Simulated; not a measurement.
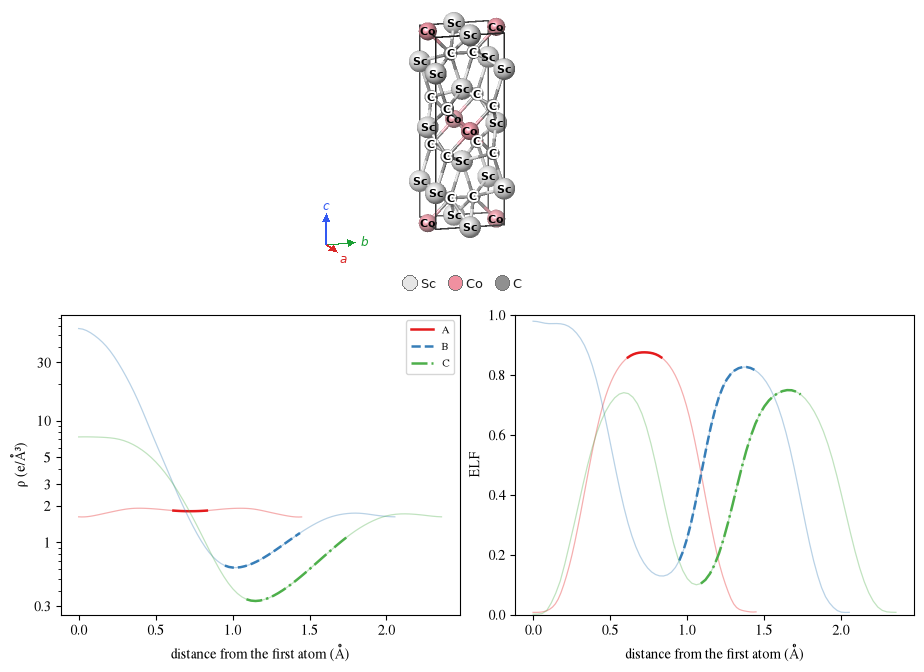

Figure. Sc₃CoC₄. Valence electron density and ELF along straight lines between neighbouring atoms. Thin, pale parts lie inside the atomic spheres. The structure is drawn too.

Space group Immm; computed without spin polarisation.

Computed with an electronic-structure code, DFT r2SCAN, scalar-relativistic, plane waves, PAW.

Core electrons are frozen (PAW), and the valence fields are smoothed inside the atomic spheres.

Input

```
crystal:
  lattice:
    - [-1.71632996, 2.1668484387, 5.9800875364]
    - [1.71632996, -2.1668484387, 5.9800875364]
    - [1.71632996, 2.1668484387, -5.9800875364]
  atoms:
    - { symbol: Sc, position: [0.5, 0.0, 0.5] }
    - { symbol: Sc, position: [0.8119316555, 0.8119316555, 0.0] }
    - { symbol: Sc, position: [0.1880683445, 0.1880683445, 0.0] }
    - { symbol: Co, position: [0.0, 0.5, 0.5] }
    - { symbol: C, position: [0.4559029155, 0.623260847, 0.8326420685] }
    - { symbol: C, position: [0.7906187785, 0.623260847, 0.1673579315] }
    - { symbol: C, position: [0.5440970845, 0.376739153, 0.1673579315] }
    - { symbol: C, position: [0.2093812215, 0.376739153, 0.8326420685] }
basis:
  ecutwfc: 500
kpoints:
  mp_grid: { grid: [14, 14, 14] }
hamiltonian:
  xc: r2scan
scf:
  occupations: { method: gaussian, width: 0.1 }
output:
  forces: true
  stress: true
  eigenvalues: true
  write_density: true
  write_potential: true
  elf: true
  volumetric_format: npy
relax:
  adjacent_minimum: "off"
  f_tol: 0.005
  max_steps: 50
  cell: { stress_tol: 0.05 }
```

Run with:

```sh
dft run input.yaml --threads 2 --pin off --max-ram 5120MiB --backend cpu --events-out ev --progress --plain --runs-dir out
```

Below, planes, directions and counts refer to the conventional cell (a = 3.43 Å, b = 4.32 Å, c = 11.92 Å, α = 90.00°, β = 90.00°, γ = 90.00°).

The fields are those of the relaxed geometry.

Q: Which curve belongs to which contact (Co–C, C–C and Sc–C)? The first atom named is at distance zero.

A: Curve A: C–C (1.45 Å): the density is about 1.8 e/Å³ at the midpoint; the ELF peaks at about 0.90 between the atoms. Curve B: Co–C (2.05 Å): ρ is about 0.62 e/Å³ halfway; the ELF peaks at about 0.85 in the valence shell of C, 0.7 Å from its nucleus, and is about 0.30 at the midpoint. Curve C: Sc–C (2.36 Å): ρ is about 0.33 e/Å³ halfway; the ELF peaks at about 0.75 in the valence shell of C, 0.7 Å from its nucleus, and is about 0.15 at the midpoint.

Time and hardware: the r2SCAN cell relaxation behind this (8 atoms in its input) needed 11 min of wall time on 2 threads of Arm Neoverse V2, with a peak memory of 1.7 GiB. The host was shared, so the time is rough. The program was a development build.
